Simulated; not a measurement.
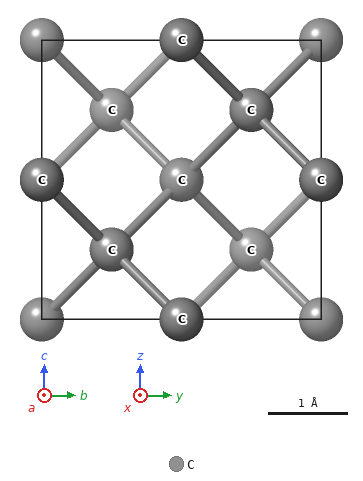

A scan of crystalline C (Fd-3m): the cell is strained equally along x and y and separately along z, with the atoms kept at their fractional coordinates. x, y and z are the Cartesian axes of the input. The picture shows the reference cell. The picture is a ball-and-stick view of the conventional cell (4 times the calculation's cell), seen along the a axis. Lengths and directions refer to the drawn axes.

These are results of an electronic-structure code, DFT r2SCAN, scalar-relativistic, plane waves, PAW, not measurements. Settings: plane-wave cutoff 500 eV; k-point mesh 12 × 12 × 12; occupations gaussian; smearing width 0.05 eV; no spin polarisation. Energies (free energies at the smearing named) are counted from the cell as listed in its source, which wasn't relaxed.

The input:
```yaml
crystal:
  lattice:
    - [0.0, 1.7834, 1.7834]
    - [1.7834, 0.0, 1.7834]
    - [1.7834, 1.7834, 0.0]
  atoms:
    - { symbol: C, position: [0.5, 0.5, 0.5] }
    - { symbol: C, position: [0.75, 0.75, 0.75] }
basis:
  ecutwfc: 500
kpoints:
  mp_grid: { grid: [12, 12, 12] }
hamiltonian:
  xc: r2scan
scf:
  occupations: { method: gaussian, width: 0.05 }
output:
  forces: true
  stress: true
  eigenvalues: true
```

Launched with:
```bash
dft run input.yaml --threads 1 --pin off --max-ram 2560MiB --backend cpu --events-out ev --progress --plain --runs-dir out
```

Predict the energy profile on a grid with rows −0.080, −0.040, 0.000, 0.040, 0.080 and columns −0.080, −0.040, 0.000, 0.040, 0.080 (strain along x and y; strain along z).

Rows: strain along x and y; columns: strain along z; values in meV/atom.

```tsv
	−0.080	−0.040	0.000	0.040	0.080
−0.080	541	383	312	318	393
−0.040	241	116	68	90	174
0.000	127	29	0	34	123
0.040	160	84	70	112	204
0.080	307	250	247	295	387
```

In pairs of (strain along x and y; strain along z): the lowest computed point lies at (0.000, 0.000) (0 meV/atom), the highest at (−0.080, −0.080) (541 meV/atom). The valley is tilted: raising the in-plane strain is made harder by raising the strain along z. Over the ranges scanned the energy rises more along the first axis, the in-plane strain. The pressure runs from −68.2 GPa at (0.080, 0.080) to 170.9 GPa at (−0.080, −0.080).

As a map, interpolated between the computed points (dots):

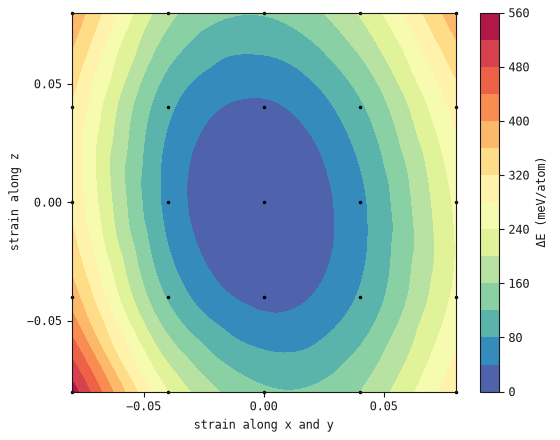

Timing: 25 of the runs behind this (r2SCAN single point; inputs of 2 atoms) took 1.4 to 4.5 s of wall time each (median 2.8 s), on one thread of Intel Xeon Platinum 8259CL (Skylake/Cascade Lake). The hosts were shared, and the program was a development build.
